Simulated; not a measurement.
# LaBi (Fm-3m): a series of runs

The runs below take LaBi through relaxation of cell and atoms, with RPBE, revPBE, BLYP, r2SCAN.

Everything below comes from runs of the program. Logs are shortened: lines on timing, memory, paths and dates and some standing lists are left out, and cuts for length are marked.

**1. The structure**

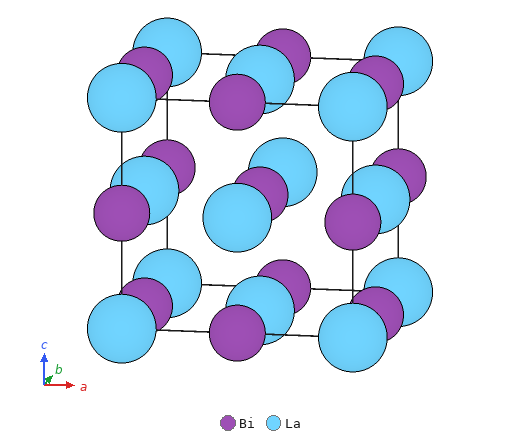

The structure, seen slightly off an axis (bismuth purple, lanthanum blue).

**2. Relaxation of cell and atoms, RPBE**

Input file input.yaml:

```yaml
crystal:
  lattice:
    - [0.0, 3.2825, 3.2825]
    - [3.2825, 0.0, 3.2825]
    - [3.2825, 3.2825, 0.0]
  atoms:
    - { symbol: Bi, position: [0.5, 0.5, 0.5] }
    - { symbol: La, position: [0.0, 0.0, 0.0] }
hamiltonian:
  xc: rpbe
  pseudopotentials: { kind: paw }
kpoints:
  mp_grid: { grid: [7, 7, 7] }
scf:
  occupations: { method: fermi_dirac, width: 0.05 }
output:
  forces: true
  stress: true
  eigenvalues: true
relax:
  f_tol: 0.01
  max_steps: 40
  cell: { stress_tol: 0.05 }
```

Potentials or basis: built-in PAW.

The run is started by

```
$ dft run input.yaml --threads 2 --pin off --max-ram 5632MiB --backend cpu --events-out ev --progress --plain --runs-dir out
```

Standard output:

```text
Warning: RAYON_NUM_THREADS=2 ignored (pool sized by the plan → 2); use --threads N
Engine: dft, x86_64-unknown-linux-gnu
Pseudopotentials: kind: paw
Pseudopotential: Bi, paw, valence charge 15, recommended cutoff 420 eV (normal), Bi.paw
Pseudopotential: La, paw, valence charge 11, recommended cutoff 420 eV (normal), La.paw
Functional definition: RPBE
  parameter kappa = 0.804
  parameter beta = 0.06672455060314922
  exchange = rpbe_x(kappa = kappa, mu = beta*pi^2/3)
  correlation = pbe_c(beta = beta)
Crystal: 2 atoms, lattice volume = 70.737 Å³
Basis set: ecut = 420 eV, 1411 PW (Γ), exchange–correlation on 64×64×64 points (8 copies of the dense FFT grid, shifted against one another)
Bands: 17, of which v1, the nominal top of the filled ones, is band 13 counted from 1 (12 counted from 0)
Symmetry: 48 space group operations
Space group: Fm-3m (ITA 225), of the structure as read, at distance tolerance 4.1e-5 Å
k-points: 20 of 343
Non-local potential: Bi, projectors of the file, l = 0: 2, l = 1: 2, l = 2: 2, l = 3: 2
Non-local potential: La, projectors of the file, l = 0: 3, l = 1: 2, l = 2: 2, l = 3: 3
PAW form: soft (Blöchl's): semilocal exchange-correlation on the pseudo side does not see the compensation charge
PAW frozen core: Bi, regenerated for the run's functional, and the local potential with it (the file was generated under x = pbe(κ = 0.804, μ = 0.2195149727645171), c = pbe(β = 0.06672455060314922))
PAW frozen core: La, regenerated for the run's functional, and the local potential with it (the file was generated under x = pbe(κ = 0.804, μ = 0.2195149727645171), c = pbe(β = 0.06672455060314922))
PAW one-centre angular grid: Bi, 590 points (default); XC on 64 Gauss nodes
PAW one-centre angular grid: La, 590 points (default); XC on 64 Gauss nodes
Initial density: superposition of atomic densities (neutral atoms: chi_scale 0, normalization atom), corrected by the library's trained network
Initial wavefunctions: pseudopotential atomic-orbital guess
Functional: x = rpbe, c = pbe(β = 0.06672455060314922)
SCF iter   1: F=—  HF=-18673.945597 eV  |F-HF|=—  |Δ(HF+E_count)|=         —  Δρ=2.00e-3  dr2=3.68e-3  ethr=1.77e-3  ⟨swp⟩=4.1  Hψ=1424  notcnv=0
preconditioner: auto → none  [insulator: Δε(μ)=0.302 eV  Ē_g=5.356 eV  σ=0.050 eV  W_gap=0.78  n_scr=14 (ndim 8)  ℏωp=12.5 eV  f_vac=0.000  D(μ)=0.30/eV (n_scr^D=0)  ε∞_Penn≈6.4]
SCF iter   2: F=—  HF=-18673.946209 eV  |F-HF|=—  |Δ(HF+E_count)|=   6.12e-4  Δρ=9.75e-4  dr2=1.33e-3  ethr=1.42e-5  ⟨swp⟩=2.8  Hψ=892  notcnv=0
SCF iter   3: F=—  HF=-18673.945913 eV  |F-HF|=—  |Δ(HF+E_count)|=   2.96e-4  Δρ=5.27e-4  dr2=9.08e-5  ethr=5.12e-6  ⟨swp⟩=2.5  Hψ=661  notcnv=0
SCF iter   4: F=—  HF=-18673.946033 eV  |F-HF|=—  |Δ(HF+E_count)|=   1.21e-4  Δρ=1.12e-4  dr2=1.88e-5  ethr=3.49e-7  ⟨swp⟩=2.0  Hψ=588  notcnv=0
SCF iter   5: F=—  HF=-18673.946027 eV  |F-HF|=—  |Δ(HF+E_count)|=   6.23e-6  Δρ=3.02e-5  dr2=1.07e-6  ethr=7.23e-8  ⟨swp⟩=2.0  Hψ=433  notcnv=0
SCF iter   6: F=-18673.946027 eV  HF=-18673.946027 eV  |F-HF|=1.83e-8  |Δ(HF+E_count)|=   9.74e-8  Δρ=7.79e-6  dr2=3.14e-8  ethr=3.85e-10  ⟨swp⟩=4.2  Hψ=1714  notcnv=0
SCF 1 converged in 6 iterations: F = -18673.946027 eV  dr2 = 3.14e-8
relax step   1: F+E_penalty+E_count = -18673.94602696 eV  Δ(F+E_penalty+E_count) = +0.000e0 eV  max|allowed force component| = 4.326e-29 eV/Å  Δτ_max = 0.0000 Å  P = +3.711 GPa  Ω = 70.737 Å³  (6 SCF iters, dr2 threshold 1.00e-7 eV, accepted)
[... 10 lines left out ...]
relax step   3: F+E_penalty+E_count = -18674.00367662 eV  Δ(F+E_penalty+E_count) = -1.404e-2 eV  max|allowed force component| = 5.542e-29 eV/Å  Δτ_max = 0.0000 Å  P = -0.183 GPa  Ω = 76.438 Å³  energy of the carried Pulay correction = -5.104e-4 eV  (5 SCF iters, dr2 threshold 2.00e-7 eV, accepted)
[... 9 lines left out ...]
relax step   4: F+E_penalty+E_count = -18674.00388949 eV  Δ(F+E_penalty+E_count) = -2.129e-4 eV  max|allowed force component| = 5.946e-29 eV/Å  Δτ_max = 0.0000 Å  P = -0.012 GPa  Ω = 76.134 Å³  energy of the carried Pulay correction = -4.841e-4 eV  (4 SCF iters, dr2 threshold 8.39e-8 eV, accepted)
[... 10 lines left out ...]
relax step   5: F+E_penalty+E_count = -18674.00431307 eV  Δ(F+E_penalty+E_count) = -4.236e-4 eV  max|allowed force component| = 6.354e-29 eV/Å  Δτ_max = 0.0000 Å  P = -0.015 GPa  Ω = 76.134 Å³  stress off target by 1.50e-2 GPa  SCF on the basis re-selected at this cell (its energy is not comparable with the rows above)  (6 SCF iters)
basis re-selected at this cell: Δ(F+E_penalty+E_count) = -4.236e-4 eV, ΔP = -0.003 GPa vs the last step (what re-selecting the basis moved, of the pressure what is left beyond the Pulay correction that the steps carried, after the strain that the cell walked since its last selection, with what the two solves' SCF thresholds leave and, on support functions, any second-order correction that the steps lacked; it is no measure of the basis error at this ecutwfc). This SCF's stress stands 1.50e-2 GPa from its target on what of the cell is left free (relax.cell.stress_tol is 5.00e-2 GPa) and its largest allowed force component is 6.35e-29 eV/Å (relax.f_tol is 1.00e-2 eV/Å): within both
SCF converged after 6 iterations
Free energy (F): -18674.004313 eV
Harris-Foulkes:  -18674.004313 eV  (|F-HF|=9.46e-10)
Internal energy: -18674.001889 eV  (E = F + TS)
E sigma→0 (E₀):  -18674.003101 eV
Entropy (-TS):   -0.002424 eV (-1.212 meV/atom)
Fermi energy:    9.452704 eV
--- Per-component energies (eV) ---
  E_band       = -164.315443
  E_kinetic    = 493.544503
  E_local      = -2014.072086  (includes V_loc(G=0)·N_el)
  E_nonlocal   = 652.672904
  E_hartree    = 671.572493
  E_xc         = -289.480212
  E_vxc        = -289.741511  (∫ρ·V_xc dr)
  E_paw        = -16105.763890  (= ΣΔE_a)
  E_vpaw       = -349.863761  (= ΣTr[D̂ρ^β])
  E_aug_tail   = -0.000414  (compensation charges beyond the density's cutoff)
  E_ewald      = -2082.476908
  E_core_change = 0.001723  (= ΣΔE_core)
  E_smearing   = -0.002424  (= −TS)
  E_closure    = 0.000000  (closes the sum)
  Σ components = -18674.004313   (vs F -18674.004313, Δ=0.00e0)
--- Forces (eV/Å), atoms counted from 1 ---
  atom   1  Bi     0.00000000    -0.00000000    -0.00000000
  atom   2  La    -0.00000000     0.00000000     0.00000000
  max |Σ_I F_I| component: 1.25e-28 eV/Å
--- Stress (GPa, compression-positive) ---
       -0.015037      -0.000000       0.000000
        0.000000      -0.015037      -0.000000
       -0.000000      -0.000000      -0.015037
  P = ⅓ Tr σ = -0.0150 GPa (-0.150 kbar)
--- Band table (eV; the first three rows and the last of 20) ---
  k-point 0: bands = ["-23.5003", "-12.1999", "-12.1999", "-12.1587", "-12.1587", "-12.1587", "-7.1276", "-7.1276", "-7.1276", "-0.7916", "9.6572", "9.6572", "9.6572", "10.7143", "10.7143", "10.7143", "11.0279"]
  k-point 1: bands = ["-23.4983", "-12.2024", "-12.2024", "-12.1586", "-12.1579", "-12.1579", "-7.1752", "-7.1231", "-7.1231", "-0.6438", "8.6333", "9.1302", "9.1302", "10.6681", "10.8646", "10.8646", "11.1743"]
  k-point 2: bands = ["-23.4938", "-12.2080", "-12.2080", "-12.1584", "-12.1560", "-12.1560", "-7.2776", "-7.1130", "-7.1130", "-0.2950", "7.2917", "8.4060", "8.4060", "10.7416", "11.0545", "11.0545", "11.2540"]
  k-point 19: bands = ["-23.4876", "-12.2068", "-12.1948", "-12.1572", "-12.1550", "-12.1509", "-7.2477", "-7.2434", "-7.1656", "-0.2016", "7.5743", "7.9888", "8.2266", "10.7883", "11.0134", "11.1680", "11.1905"]
--- Relaxed structure (4 steps of the walk, 4 accepted, 1 SCFs on fresh bases) ---
  F+E_penalty+E_count = -18674.00431307 eV   max|allowed force component| = 6.354e-29 eV/Å   (the final SCF, on the basis selected at the relaxed cell)
  cell:  # Å, volume = 76.1335 Å³
    - [-2.165533063060969e-34, 3.3639433725989782, 3.3639433725989782]
    - [3.3639433725989782, -2.6113782177786443e-34, 3.3639433725989782]
    - [3.3639433725989782, 3.3639433725989782, -1.1783047826071053e-33]
  atoms:
    - { symbol: Bi, position: [0.5, 0.5, 0.5] }
    - { symbol: La, position: [2.0779899120307138e-35, -9.778776056386632e-36, -3.1781022184240983e-35] }
```

Run time: 1.9 s. Hardware: 2 threads of AMD EPYC 9R45 (Zen 5), shared host; peak memory 0.45 GiB.

Results:

```yaml
Free_energy: -18674.0043 eV
Relaxed_volume: 38.07 Å³/atom
Relaxed_cell: a = 4.757 Å, b = 4.757 Å, c = 4.757 Å, α = 60.00°, β = 60.00°, γ = 60.00°
Space_group_after_relaxing_to_0.05_Å: Fm-3m (No. 225)
Energy_gained_by_relaxing: 29.1 meV/atom
Ionic_steps: 5
Pressure_after_relaxing: 0.0 GPa
Band_gap_on_the_k_mesh: none (metal or under the smearing width)
```

Step by step:
```csv
step,energy change (eV),largest force (eV/Å),volume (Å³)
1,0.0000,0.0000,70.74
2,-0.0436,0.0000,79.01
3,-0.0576,0.0000,76.44
4,-0.0579,0.0000,76.13
5,-0.0583,0.0000,76.13
```

Final structure:
```xyz
2
Lattice="0.0000 3.3639 3.3639 3.3639 0.0000 3.3639 3.3639 3.3639 0.0000" Properties=species:S:1:pos:R:3 pbc="T T T"
Bi    3.3639    3.3639    3.3639
La    0.0000    0.0000    0.0000
```

Levels at points of the mesh, in eV from the Fermi level:
```tsv
k point	band 9	band 10	band 11	band 12	band 13	band 14	band 15	band 16	band 17
(0.00, 0.00, 0.00)	-16.58	-10.24	0.20	0.20	0.20	1.26	1.26	1.26	1.58
```

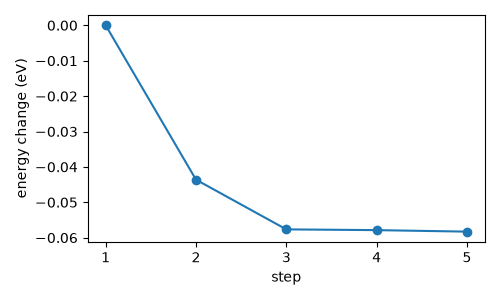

Energy along the run.

Caveat: the plane-wave basis is chosen anew once the cell has moved, so the energies of steps on either side of that aren't comparable; spin-orbit coupling is left out, which moves the levels of the heavy elements; the PAW data sets come from PBE, with cores solved anew for the run's functional, which leaves a small shift of forces and pressure. RPBE and its kin give volumes clearly too large for solids.

**3. Relaxation of cell and atoms, revPBE**

Edit input.yaml of step 2 so:

```diff
@@ -9,3 +9,3 @@
 hamiltonian:
-  xc: rpbe
+  xc: revpbe
   pseudopotentials: { kind: paw }
```

Potentials or basis: built-in PAW.

The run is started by

```
$ dft run input.yaml --threads 2 --pin off --max-ram 5632MiB --backend cpu --events-out ev --progress --plain --runs-dir out
```

It took 1.9 s on 2 threads of AMD EPYC 9R45 (Zen 5), shared host; peak memory 0.43 GiB.

The run converged. Its results:

| Property | Result |
| --- | --- |
| Free energy | -18666.7402 eV |
| Relaxed volume | 37.75 Å³/atom |
| Relaxed cell | a = 4.744 Å, b = 4.744 Å, c = 4.744 Å, α = 60.00°, β = 60.00°, γ = 60.00° |
| Space group after relaxing (to 0.05 Å) | Fm-3m (No. 225) |
| Energy gained by relaxing | 23.1 meV/atom |
| Ionic steps | 5 |
| Pressure after relaxing | 0.0 GPa |
| Band gap on the k mesh | none (metal or under the smearing width) |

Step by step:
```csv
step,energy change (eV),largest force (eV/Å),volume (Å³)
1,0.0000,0.0000,70.74
2,-0.0339,0.0000,78.10
3,-0.0458,0.0000,75.75
4,-0.0459,0.0000,75.50
5,-0.0463,0.0000,75.50
```

Final structure:
```
Bi La
1.0
     0.00000    3.35458    3.35458
     3.35458    0.00000    3.35458
     3.35458    3.35458    0.00000
Bi La
1 1
Direct
  0.50000 0.50000 0.50000
  0.00000 0.00000 0.00000
```

Levels at points of the mesh, in eV from the Fermi level:
```
           k point  band 10  band 11  band 12  band 13  band 14  band 15  band 16  band 17
(0.00, 0.00, 0.00)   -10.26     0.22     0.22     0.22     1.27     1.27     1.27     1.60
```

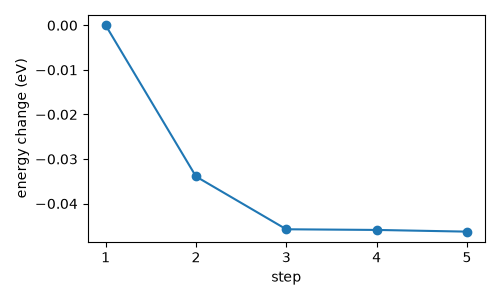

Energy along the run.

Caveat: the plane-wave basis is chosen anew once the cell has moved, so the energies of steps on either side of that aren't comparable; spin-orbit coupling is left out, which moves the levels of the heavy elements; the PAW data sets come from PBE, with cores solved anew for the run's functional, which leaves a small shift of forces and pressure. revPBE gives volumes clearly too large for solids.

**4. Relaxation of cell and atoms, BLYP**

Edit input.yaml of step 3 so:

```diff
@@ -9,3 +9,3 @@
 hamiltonian:
-  xc: revpbe
+  xc: blyp
   pseudopotentials: { kind: paw }
```

The run is started by

```
$ dft run input.yaml --threads 2 --pin off --max-ram 5632MiB --backend cpu --events-out ev --progress --plain --runs-dir out
```

It took 2 s on 2 threads of AMD EPYC 9R45 (Zen 5), shared host; peak memory 0.46 GiB.

The run converged. Its results:

* Free energy: -18696.5718 eV
* Relaxed volume: 39.16 Å³/atom
* Relaxed cell: a = 4.803 Å, b = 4.803 Å, c = 4.803 Å, α = 60.00°, β = 60.00°, γ = 60.00°
* Space group after relaxing (to 0.05 Å): Fm-3m (No. 225)
* Energy gained by relaxing: 58.4 meV/atom
* Ionic steps: 5
* Pressure after relaxing: 0.0 GPa
* Band gap on the k mesh: none (metal or under the smearing width)

Step by step:
```tsv
step	energy change (eV)	largest force (eV/Å)	volume (Å³)
1	0.0000	0.0000	70.74
2	-0.0990	0.0000	81.59
3	-0.1153	0.0000	78.86
4	-0.1158	0.0000	78.32
5	-0.1167	0.0000	78.32
```

Final structure:
```
Bi La
1.0
     0.00000    3.39589    3.39589
     3.39589    0.00000    3.39589
     3.39589    3.39589    0.00000
Bi La
1 1
Direct
  0.50000 0.50000 0.50000
  0.00000 0.00000 0.00000
```

Levels at points of the mesh, in eV from the Fermi level:
```csv
k point,band 10,band 11,band 12,band 13,band 14,band 15,band 16,band 17
"(0.00, 0.00, 0.00)",-10.33,0.06,0.06,0.06,1.18,1.18,1.18,1.36
```

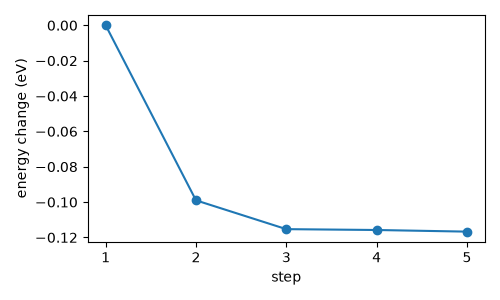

Energy along the run.

Caveat: the plane-wave basis is chosen anew once the cell has moved, so the energies of steps on either side of that aren't comparable; spin-orbit coupling is left out, which moves the levels of the heavy elements; the PAW data sets come from PBE, with cores solved anew for the run's functional, which leaves a small shift of forces and pressure.

**5. Relaxation of cell and atoms, r2SCAN**

Edit input.yaml of step 4 so:

```diff
@@ -9,3 +9,3 @@
 hamiltonian:
-  xc: blyp
+  xc: r2scan
   pseudopotentials: { kind: paw }
```

The run is started by

```
$ dft run input.yaml --threads 2 --pin off --max-ram 5632MiB --backend cpu --events-out ev --progress --plain --runs-dir out
```

Run time: 4.1 s. Hardware: 2 threads of AMD EPYC 9R45 (Zen 5), shared host; peak memory 0.64 GiB.

The run converged. Its results:

```yaml
Free_energy: -18678.3558 eV
Relaxed_volume: 36.95 Å³/atom
Relaxed_cell: a = 4.711 Å, b = 4.711 Å, c = 4.711 Å, α = 60.00°, β = 60.00°, γ = 60.00°
Space_group_after_relaxing_to_0.05_Å: Fm-3m (No. 225)
Energy_gained_by_relaxing: 11.7 meV/atom
Ionic_steps: 5
Pressure_after_relaxing: 0.0 GPa
Band_gap_on_the_k_mesh: none (metal or under the smearing width)
```

Step by step:
```
step  energy change (eV)  largest force (eV/Å)  volume (Å³)
   1              0.0000                0.0000        70.74
   2             -0.0123                0.0000        76.14
   3             -0.0228                0.0000        74.07
   4             -0.0229                0.0000        73.91
   5             -0.0235                0.0000        73.91
```

Final structure:
```yaml
crystal:
  lattice:
    - [0.00000, 3.33083, 3.33083]
    - [3.33083, 0.00000, 3.33083]
    - [3.33083, 3.33083, 0.00000]
  atoms:
    - { symbol: Bi, position: [0.50000, 0.50000, 0.50000] }
    - { symbol: La, position: [0.00000, 0.00000, 0.00000] }
```

Levels at points of the mesh, in eV from the Fermi level:
| k point | band 10 | band 11 | band 12 | band 13 | band 14 | band 15 | band 16 | band 17 |
| --- | --- | --- | --- | --- | --- | --- | --- | --- |
| (0.00, 0.00, 0.00) | -10.82 | 0.13 | 0.13 | 0.13 | 1.38 | 1.38 | 1.38 | 1.94 |

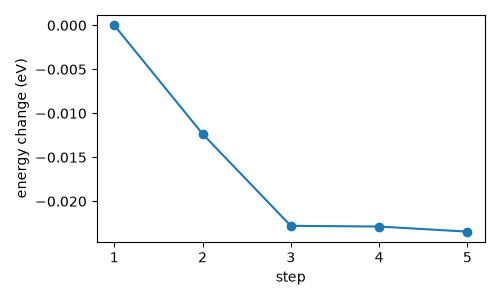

Energy along the run.

Caveat: the magnetic or orbital state may not be the lowest; the plane-wave basis is chosen anew once the cell has moved, so the energies of steps on either side of that aren't comparable; spin-orbit coupling is left out, which moves the levels of the heavy elements; the PAW data sets come from PBE, with cores solved anew for the run's functional, which leaves a small shift of forces and pressure. Zero-point motion and thermal expansion aren't in these numbers.

**6. Overview**

| level | cutoff (eV) | gap on the mesh (eV) | pressure (GPa) | relaxed volume (Å³/atom) |
| --- | --- | --- | --- | --- |
| RPBE | 420 | none | 0.0 | 38.07 |
| revPBE | 420 | none | 0.0 | 37.75 |
| BLYP | 420 | none | 0.0 | 39.16 |
| r2SCAN | 500 | none | 0.0 | 36.95 |

Alike in all rows: task relaxation of cell and atoms; potentials or basis built-in PAW; no spin polarisation; cell relaxed; k mesh 7 × 7 × 7; smearing fermi-dirac 0.05 eV.

Caveats: the plane-wave basis is chosen anew once the cell has moved, so the energies of steps on either side of that aren't comparable; spin-orbit coupling is left out, which moves the levels of the heavy elements; the PAW data sets come from PBE, with cores solved anew for the run's functional, which leaves a small shift of forces and pressure; the magnetic or orbital state may not be the lowest (some runs).

Absolute energies hang on the potentials; compare differences alone.
